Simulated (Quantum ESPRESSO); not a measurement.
## Relaxation of cell and atoms of AgI (part 1 of 2)

- system: AgI (P6₃mc, 4 atoms in the cell)
- method: Kohn-Sham DFT of a periodic cell, PBEsol, PseudoDojo 0.4.1 SR PBEsol standard, no spin polarisation (Quantum ESPRESSO 7.5)

The structure derives from an entry of the Crystallography Open Database.

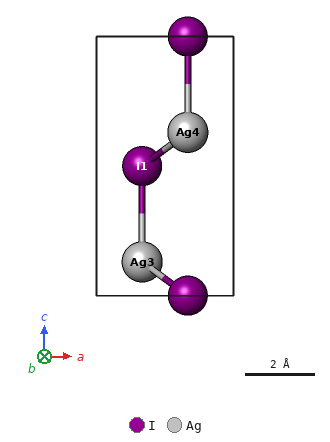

Figure 1. The structure as given in the input (ball-and-stick view of the cell of the calculation, along the b axis; atoms are numbered from 1 in the order of the input). Near neighbours in the crystal (not all of them lie inside the picture): I has 4 Ag at 2.78 to 2.82 Å; Ag has 4 I at 2.78 to 2.82 Å.

Input file:
```
&CONTROL
  calculation = 'vc-relax'
  prefix = 'pwscf'
  outdir = './tmp'
  pseudo_dir = './pseudo'
  tprnfor = .true.
  tstress = .true.
  disk_io = 'low'
  nstep = 40
  forc_conv_thr = 0.0004
  etot_conv_thr = 1d-05
/
&SYSTEM
  ibrav = 0
  nat = 4
  ntyp = 2
  ecutwfc = 82
  nbnd = 36
  occupations = 'smearing'
  smearing = 'fd'
  degauss = 0.00367493
/
&ELECTRONS
  conv_thr = 8d-10
  electron_maxstep = 120
  mixing_beta = 0.5
/
&IONS
  ion_dynamics = 'bfgs'
/
&CELL
  cell_dynamics = 'bfgs'
  press = 0
  press_conv_thr = 0.3
/
ATOMIC_SPECIES
I    126.9045 I.upf
Ag   107.8682 Ag.upf
CELL_PARAMETERS angstrom
   4.5900000000    0.0000000000    0.0000000000
  -2.2950000000    3.9750566034    0.0000000000
   0.0000000000    0.0000000000    7.5200000000
ATOMIC_POSITIONS angstrom
I     -0.0000000002    2.6500377357    3.7600000000
I      2.2950000002    1.3250188677    0.0000000000
Ag    -0.0000000002    2.6500377357    0.9776000000
Ag     2.2950000002    1.3250188677    4.7376000000
K_POINTS automatic
7 7 4 0 0 0
```

Run as:
```bash
OMP_NUM_THREADS=1 pw.x -in pw.in > pw.out
```

Output:
```
This program is part of the open-source Quantum ESPRESSO suite
     for quantum simulation of materials; please cite
         "P. Giannozzi et al., J. Phys.:Condens. Matter 21 395502 (2009);
         "P. Giannozzi et al., J. Phys.:Condens. Matter 29 465901 (2017);
         "P. Giannozzi et al., J. Chem. Phys. 152 154105 (2020);
          URL
     in publications or presentations arising from this work. More details at

     Message from routine setup:
     using ibrav=0 with symmetry is DISCOURAGED, use correct ibrav instead

     G-vector sticks info
     --------------------
     sticks:   dense  smooth     PW     G-vecs:    dense   smooth      PW
     Sum        1687    1687    475                92775    92775   13549

     Using Slab Decomposition

     bravais-lattice index     =            0
     lattice parameter (alat)  =       8.6738  a.u.
     unit-cell volume          =     925.9136 (a.u.)^3
     number of atoms/cell      =            4
     number of atomic types    =            2
     number of electrons       =        52.00
     number of Kohn-Sham states=           36
     kinetic-energy cutoff     =      82.0000  Ry
     charge density cutoff     =     328.0000  Ry
     scf convergence threshold =      8.0E-10
     mixing beta               =       0.5000
     number of iterations used =            8  plain     mixing
     energy convergence thresh.=      1.0E-05
     force convergence thresh. =      4.0E-04
     press convergence thresh. =      3.0E-01
     Exchange-correlation= PBESOL
                           (   1   4  10   8   0   0   0)
     nstep                     =           40

     celldm(1)=   8.673843  celldm(2)=   0.000000  celldm(3)=   0.000000
     celldm(4)=   0.000000  celldm(5)=   0.000000  celldm(6)=   0.000000

     crystal axes: (cart. coord. in units of alat)
               a(1) = (   1.000000   0.000000   0.000000 )
               a(2) = (  -0.500000   0.866025   0.000000 )
               a(3) = (   0.000000   0.000000   1.638344 )

     reciprocal axes: (cart. coord. in units 2 pi/alat)
               b(1) = (  1.000000  0.577350 -0.000000 )
               b(2) = (  0.000000  1.154701  0.000000 )
               b(3) = (  0.000000 -0.000000  0.610372 )

     PseudoPot. # 1 for I  read from file:
     I.upf
     Pseudo is Norm-conserving + core correction, Zval =  7.0
     Generated using ONCVPSP code by D. R. Hamann
     Using radial grid of 1182 points,  6 beta functions with:
                l(1) =   0
                l(2) =   0
                l(3) =   1
                l(4) =   1
                l(5) =   2
                l(6) =   2

     PseudoPot. # 2 for Ag read from file:
     Ag.upf
     Pseudo is Norm-conserving + core correction, Zval = 19.0
     Generated using ONCVPSP code by D. R. Hamann
     Using radial grid of 1538 points,  6 beta functions with:
                l(1) =   0
                l(2) =   0
                l(3) =   1
                l(4) =   1
                l(5) =   2
                l(6) =   2

     atomic species   valence    mass     pseudopotential
     I                 7.00   126.90450     I ( 1.00)
     Ag               19.00   107.86820     Ag( 1.00)

     12 Sym. Ops. (no inversion) found ( 6 have fractional translation)

   Cartesian axes

     site n.     atom                  positions (alat units)
         1        I      tau(   1) = (  -0.0000000   0.5773503   0.8191721  )
         2        I      tau(   2) = (   0.5000000   0.2886751   0.0000000  )
         3        Ag     tau(   3) = (  -0.0000000   0.5773503   0.2129847  )
         4        Ag     tau(   4) = (   0.5000000   0.2886751   1.0321569  )

     number of k points=    24  Fermi-Dirac smearing, width (Ry)=  0.0037
                       cart. coord. in units 2pi/alat
        k(    1) = (   0.0000000   0.0000000   0.0000000), wk =   0.0102041
        k(    2) = (   0.0000000   0.0000000   0.1525931), wk =   0.0204082
        k(    3) = (   0.0000000   0.0000000  -0.3051862), wk =   0.0102041
        k(    4) = (   0.0000000   0.1649572   0.0000000), wk =   0.0612245
        k(    5) = (   0.0000000   0.1649572   0.1525931), wk =   0.1224490
        k(    6) = (   0.0000000   0.1649572  -0.3051862), wk =   0.0612245
        k(    7) = (   0.0000000   0.3299144   0.0000000), wk =   0.0612245
        k(    8) = (   0.0000000   0.3299144   0.1525931), wk =   0.1224490
        k(    9) = (   0.0000000   0.3299144  -0.3051862), wk =   0.0612245
        k(   10) = (   0.0000000   0.4948717   0.0000000), wk =   0.0612245
        k(   11) = (   0.0000000   0.4948717   0.1525931), wk =   0.1224490
        k(   12) = (   0.0000000   0.4948717  -0.3051862), wk =   0.0612245
        k(   13) = (   0.1428571   0.2474358   0.0000000), wk =   0.0612245
        k(   14) = (   0.1428571   0.2474358   0.1525931), wk =   0.1224490
        k(   15) = (   0.1428571   0.2474358  -0.3051862), wk =   0.0612245
        k(   16) = (   0.1428571   0.4123930   0.0000000), wk =   0.1224490
        k(   17) = (   0.1428571   0.4123930   0.1525931), wk =   0.2448980
        k(   18) = (   0.1428571   0.4123930  -0.3051862), wk =   0.1224490
        k(   19) = (   0.1428571   0.5773503   0.0000000), wk =   0.0612245
        k(   20) = (   0.1428571   0.5773503   0.1525931), wk =   0.1224490
        k(   21) = (   0.1428571   0.5773503  -0.3051862), wk =   0.0612245
        k(   22) = (   0.2857143   0.4948717   0.0000000), wk =   0.0612245
        k(   23) = (   0.2857143   0.4948717   0.1525931), wk =   0.1224490
        k(   24) = (   0.2857143   0.4948717  -0.3051862), wk =   0.0612245

     Dense  grid:    92775 G-vectors     FFT dimensions: (  50,  50,  90)

     Initial potential from superposition of free atoms

     starting charge      51.9990, renormalised to      52.0000
     Starting wfcs are   28 randomized atomic wfcs +    8 random wfcs

     Self-consistent Calculation

     iteration #  1     ecut=    82.00 Ry     beta= 0.50
     Davidson diagonalization with overlap
     ethr =  1.00E-02,  avg # of iterations =  5.0

     Threshold (ethr) on eigenvalues was too large:
     Diagonalizing with lowered threshold

     Davidson diagonalization with overlap
     ethr =  9.00E-05,  avg # of iterations =  3.8

     total energy              =    -671.43390725 Ry
     estimated scf accuracy    <       0.05090034 Ry

     iteration #  2     ecut=    82.00 Ry     beta= 0.50
     Davidson diagonalization with overlap
     ethr =  9.79E-05,  avg # of iterations =  2.0

     total energy              =    -671.44845816 Ry
     estimated scf accuracy    <       0.01495108 Ry

     iteration #  3     ecut=    82.00 Ry     beta= 0.50
     Davidson diagonalization with overlap
     ethr =  2.88E-05,  avg # of iterations =  2.0

     total energy              =    -671.45084856 Ry
     estimated scf accuracy    <       0.00081653 Ry

     iteration #  4     ecut=    82.00 Ry     beta= 0.50
     Davidson diagonalization with overlap
     ethr =  1.57E-06,  avg # of iterations =  4.2

     total energy              =    -671.45090043 Ry
     estimated scf accuracy    <       0.00004325 Ry

     iteration #  5     ecut=    82.00 Ry     beta= 0.50
     Davidson diagonalization with overlap
     ethr =  8.32E-08,  avg # of iterations =  2.0

     total energy              =    -671.45091296 Ry
     estimated scf accuracy    <       0.00000271 Ry

     iteration #  6     ecut=    82.00 Ry     beta= 0.50
     Davidson diagonalization with overlap
     ethr =  5.21E-09,  avg # of iterations =  2.0

     total energy              =    -671.45091357 Ry
     estimated scf accuracy    <       0.00000006 Ry

     iteration #  7     ecut=    82.00 Ry     beta= 0.50
     Davidson diagonalization with overlap
     ethr =  1.07E-10,  avg # of iterations =  2.0

     total energy              =    -671.45091358 Ry
     estimated scf accuracy    <          5.8E-09 Ry

     iteration #  8     ecut=    82.00 Ry     beta= 0.50
     Davidson diagonalization with overlap
     ethr =  1.12E-11,  avg # of iterations =  2.0

     total energy              =    -671.45091358 Ry
     estimated scf accuracy    <          4.2E-09 Ry

     iteration #  9     ecut=    82.00 Ry     beta= 0.50
     Davidson diagonalization with overlap
     ethr =  8.00E-12,  avg # of iterations =  2.0

     total energy              =    -671.45091358 Ry
     estimated scf accuracy    <          1.4E-09 Ry

     iteration # 10     ecut=    82.00 Ry     beta= 0.50
     Davidson diagonalization with overlap
     ethr =  2.60E-12,  avg # of iterations =  2.0

     End of self-consistent calculation

          k = 0.0000 0.0000 0.0000 ( 11597 PWs)   bands (ev):

   -85.0211 -85.0211 -48.5619 -48.5616 -48.5550 -48.5550 -48.5549 -48.5549
    -7.3746  -7.0781   1.2306   1.2567   1.3087   1.3087   1.4703   1.4703
     2.3736   2.3736   2.4662   2.4662   2.5470   4.7227   4.7227   5.4381
     5.4749   5.4749   6.7118   8.0633  11.1956  11.1956  11.3248  12.1269
    12.1269  12.7081  14.1362  14.1365

          k = 0.0000 0.0000 0.1526 ( 11621 PWs)   bands (ev):

   -85.0211 -85.0211 -48.5619 -48.5616 -48.5550 -48.5550 -48.5549 -48.5549
    -7.3330  -7.1234   1.1791   1.1912   1.3269   1.3269   1.4403   1.4403
     2.3914   2.3914   2.4578   2.4578   2.9254   4.7541   4.8269   4.8269
     5.3580   5.3580   7.4018   8.1061  10.9734  11.2650  11.2650  11.8970
    11.8970  12.0464  14.2872  14.5430

          k = 0.0000 0.0000-0.3052 ( 11680 PWs)   bands (ev):

   -85.0211 -85.0211 -48.5618 -48.5618 -48.5549 -48.5549 -48.5549 -48.5549
    -7.2300  -7.2300   1.1376   1.1376   1.3778   1.3778   1.3778   1.3778
     2.4291   2.4291   2.4291   2.4291   3.7670   3.7670   5.0862   5.0862
     5.0862   5.0862   8.0547   8.0547  11.0510  11.0510  11.5109  11.5109
    11.5109  11.5109  14.7339  14.7339

          k = 0.0000 0.1650 0.0000 ( 11621 PWs)   bands (ev):

   -85.0211 -85.0211 -48.5619 -48.5616 -48.5550 -48.5550 -48.5550 -48.5549
    -7.3277  -7.0553   1.2528   1.2658   1.3375   1.3465   1.4616   1.5188
     2.3475   2.3736   2.4365   2.4751   2.6014   4.2079   4.5164   4.8085
     5.3055   5.3536   7.4400   8.6239  10.6710  11.4140  11.5131  11.8843
    12.4115  12.5250  13.3023  13.9272

          k = 0.0000 0.1650 0.1526 ( 11634 PWs)   bands (ev):

   -85.0211 -85.0211 -48.5619 -48.5616 -48.5550 -48.5550 -48.5550 -48.5549
    -7.2892  -7.0966   1.1782   1.2049   1.3372   1.3584   1.4530   1.4854
     2.3735   2.3912   2.4601   2.4636   2.9478   4.3107   4.4896   4.6331
     5.0767   5.2232   7.9026   8.6690  10.6272  11.0782  11.4547  11.5192
    12.2738  12.3477  13.8245  14.3199

          k = 0.0000 0.1650-0.3052 ( 11628 PWs)   bands (ev):

   -85.0211 -85.0211 -48.5618 -48.5618 -48.5550 -48.5550 -48.5550 -48.5550
    -7.1942  -7.1942   1.1280   1.1280   1.3966   1.3966   1.4158   1.4158
     2.4242   2.4242   2.4304   2.4304   3.7255   3.7255   4.6573   4.6573
     4.9215   4.9215   8.5751   8.5751  10.5333  10.5333  11.6921  11.6921
    11.8338  11.8338  14.7535  14.7535

          k = 0.0000 0.3299 0.0000 ( 11610 PWs)   bands (ev):

   -85.0211 -85.0211 -48.5619 -48.5616 -48.5551 -48.5551 -48.5550 -48.5550
    -7.2134  -7.0091   1.1696   1.3082   1.3964   1.4748   1.5338   1.6431
     2.3176   2.3985   2.4046   2.4944   2.7181   3.3837   3.9405   4.0798
     4.9276   5.0702   8.3262   9.0919  10.3878  11.0968  11.6521  12.3852
    12.7907  12.8751  13.5389  14.3806

          k = 0.0000 0.3299 0.1526 ( 11598 PWs)   bands (ev):

   -85.0211 -85.0211 -48.5618 -48.5617 -48.5551 -48.5551 -48.5550 -48.5550
    -7.1837  -7.0392   1.1154   1.2040   1.4254   1.4348   1.5310   1.5981
     2.3560   2.4120   2.4736   2.4790   2.9425   3.5232   3.8274   4.2227
     4.8061   4.9182   8.4019   9.1539  10.4585  10.6553  11.8890  12.0186
    12.5102  13.1828  13.3810  14.6249

          k = 0.0000 0.3299-0.3052 ( 11614 PWs)   bands (ev):

   -85.0211 -85.0211 -48.5617 -48.5617 -48.5551 -48.5551 -48.5550 -48.5550
    -7.1117  -7.1117   1.0838   1.0838   1.4798   1.4798   1.5040   1.5040
     2.4286   2.4286   2.4447   2.4447   3.3564   3.3564   4.2603   4.2603
     4.5658   4.5658   8.8793   8.8793  10.3661  10.3661  12.0090  12.0090
    12.4859  12.4859  14.3883  14.3883

          k = 0.0000 0.4949 0.0000 ( 11592 PWs)   bands (ev):

   -85.0211 -85.0211 -48.5618 -48.5617 -48.5552 -48.5552 -48.5550 -48.5550
    -7.1037  -6.9857   1.1547   1.2742   1.4359   1.5454   1.6093   1.7633
     2.3620   2.4514   2.5159   2.5199   2.6713   3.0172   3.3322   3.7259
     4.5014   4.8347   8.6955   9.0203  10.2326  11.1951  11.6238  12.7020
    12.9516  14.2587  14.7706  14.9061

          k = 0.0000 0.4949 0.1526 ( 11599 PWs)   bands (ev):

   -85.0211 -85.0211 -48.5618 -48.5617 -48.5552 -48.5552 -48.5550 -48.5550
    -7.0857  -7.0022   1.0906   1.1560   1.4735   1.5464   1.6068   1.7019
     2.4220   2.4571   2.4996   2.5801   2.6431   2.9875   3.6113   3.8948
     4.5300   4.6693   8.4682   9.0349  10.5240  10.5485  11.9536  12.2887
    13.0153  14.0001  14.3322  15.7309

          k = 0.0000 0.4949-0.3052 ( 11586 PWs)   bands (ev):

   -85.0211 -85.0211 -48.5617 -48.5617 -48.5552 -48.5552 -48.5550 -48.5550
    -7.0432  -7.0432   1.0447   1.0447   1.5764   1.5764   1.5764   1.5764
     2.4741   2.4741   2.5049   2.5049   2.8188   2.8188   4.2286   4.2286
     4.2828   4.2828   8.6625   8.6625  10.3235  10.3235  12.6417  12.6417
    12.8320  12.8320  14.7716  14.7716

          k = 0.1429 0.2474 0.0000 ( 11625 PWs)   bands (ev):

   -85.0211 -85.0211 -48.5619 -48.5616 -48.5551 -48.5551 -48.5550 -48.5550
    -7.2468  -7.0209   1.2317   1.3148   1.3187   1.4708   1.4929   1.6027
     2.3219   2.3546   2.4345   2.4875   2.6896   3.6816   3.9881   4.2592
     5.0609   5.0716   8.2093   9.2788  10.4297  10.9375  11.6642  11.8126
    12.8056  12.8107  13.6092  13.8429

          k = 0.1429 0.2474 0.1526 ( 11640 PWs)   bands (ev):

   -85.0211 -85.0211 -48.5618 -48.5617 -48.5551 -48.5551 -48.5550 -48.5550
    -7.2143  -7.0545   1.1572   1.2175   1.3715   1.4011   1.5133   1.5635
     2.3544   2.3986   2.4727   2.4736   2.9666   3.8388   3.9115   4.2699
     4.9014   4.9207   8.4387   9.3094  10.4625  10.6923  11.4277  11.6834
    12.5201  12.8386  13.9518  14.0453

          k = 0.1429 0.2474-0.3052 ( 11628 PWs)   bands (ev):

   -85.0211 -85.0211 -48.5617 -48.5617 -48.5551 -48.5551 -48.5550 -48.5550
    -7.1349  -7.1349   1.1103   1.1103   1.4226   1.4226   1.4964   1.4964
     2.4193   2.4193   2.4441   2.4441   3.5220   3.5220   4.3296   4.3296
     4.5856   4.5856   9.0724   9.0724  10.3209  10.3209  11.5729  11.5729
    12.4002  12.4002  14.5888  14.5888

          k = 0.1429 0.4124 0.0000 ( 11606 PWs)   bands (ev):

   -85.0211 -85.0211 -48.5618 -48.5617 -48.5552 -48.5551 -48.5551 -48.5550
    -7.1316  -6.9883   1.2139   1.3295   1.3905   1.5482   1.5799   1.7194
     2.3324   2.3424   2.4978   2.5123   2.7294   3.2199   3.5017   3.5971
     4.6256   4.7231   8.9286   9.5420  10.2366  10.9793  11.4970  12.5850
    12.7485  13.2484  14.4301  14.6887

          k = 0.1429 0.4124 0.1526 ( 11595 PWs)   bands (ev):

   -85.0211 -85.0211 -48.5618 -48.5617 -48.5552 -48.5551 -48.5550 -48.5550
    -7.1101  -7.0087   1.1454   1.2195   1.4259   1.4838   1.6042   1.6638
     2.3588   2.4203   2.4999   2.5384   2.7933   3.2572   3.6099   3.7813
     4.5296   4.6476   8.7983   9.5244  10.4180  10.7512  11.4967  12.0792
    12.6470  13.3422  14.1854  14.9403

          k = 0.1429 0.4124-0.3052 ( 11616 PWs)   bands (ev):

   -85.0211 -85.0211 -48.5617 -48.5617 -48.5552 -48.5552 -48.5550 -48.5550
    -7.0589  -7.0589   1.0994   1.0994   1.4827   1.4827   1.5916   1.5916
     2.4248   2.4248   2.4993   2.4993   3.0397   3.0397   4.0750   4.0750
     4.3265   4.3265   9.0735   9.0735  10.5175  10.5175  11.8172  11.8172
    12.6636  12.6636  14.7351  14.7351

          k = 0.1429 0.5774 0.0000 ( 11588 PWs)   bands (ev):

   -85.0211 -85.0211 -48.5618 -48.5617 -48.5552 -48.5552 -48.5551 -48.5550
    -7.0660  -6.9866   1.2146   1.3618   1.4286   1.5620   1.5945   1.7854
     2.3436   2.4291   2.4869   2.5197   2.7617   2.9392   3.1756   3.6155
     4.2966   4.5764   9.1329   9.4999  10.0425  11.3172  11.5549  12.7669
    13.0467  14.0606  14.3265  15.3584

          k = 0.1429 0.5774 0.1526 ( 11615 PWs)   bands (ev):

   -85.0211 -85.0211 -48.5618 -48.5617 -48.5552 -48.5552 -48.5551 -48.5550
    -7.0534  -6.9972   1.1544   1.2161   1.4307   1.6001   1.6014   1.7201
     2.4199   2.4377   2.5187   2.5418   2.6931   2.8611   3.4451   3.8526
     4.3003   4.4804   8.8521   9.4504  10.5397  10.6399  11.3418  12.7928
    12.9679  13.7976  14.3645  15.3290

          k = 0.1429 0.5774-0.3052 ( 11558 PWs)   bands (ev):

   -85.0211 -85.0211 -48.5617 -48.5617 -48.5552 -48.5552 -48.5550 -48.5550
    -7.0243  -7.0243   1.0997   1.0997   1.5156   1.5156   1.6477   1.6477
     2.4411   2.4411   2.5969   2.5969   2.7010   2.7010   3.9155   3.9155
     4.3149   4.3149   8.9562   8.9562  10.5422  10.5422  11.8650  11.8650
    13.2756  13.2756  14.9156  14.9156

          k = 0.2857 0.4949 0.0000 ( 11628 PWs)   bands (ev):

   -85.0211 -85.0211 -48.5618 -48.5617 -48.5552 -48.5552 -48.5551 -48.5550
    -7.0465  -6.9901   1.2717   1.4305   1.5003   1.5332   1.6591   1.7367
     2.3246   2.3382   2.4360   2.4896   2.7864   2.9828   3.0517   3.6579
     4.2156   4.3061   9.6438   9.7860  10.0355  11.5738  11.9813  12.4281
    12.6676  13.6125  13.8728  14.7585

          k = 0.2857 0.4949 0.1526 ( 11612 PWs)   bands (ev):

   -85.0211 -85.0211 -48.5618 -48.5617 -48.5552 -48.5552 -48.5551 -48.5550
    -7.0371  -6.9972   1.2711   1.2752   1.3867   1.5544   1.6828   1.6905
     2.3641   2.4034   2.5045   2.5202   2.7328   2.9376   3.2187   3.8878
     4.1341   4.3451   9.3827   9.7136  10.2712  11.2442  11.4722  12.0309
    13.1005  13.4968  14.3495  14.4413

          k = 0.2857 0.4949-0.3052 ( 11610 PWs)   bands (ev):
```

Timing: the PBEsol cell relaxation behind this (4 atoms in its input) took 13 min on one thread of AMD EPYC 7B13 (Zen 3). The host was shared, so the time is rough.
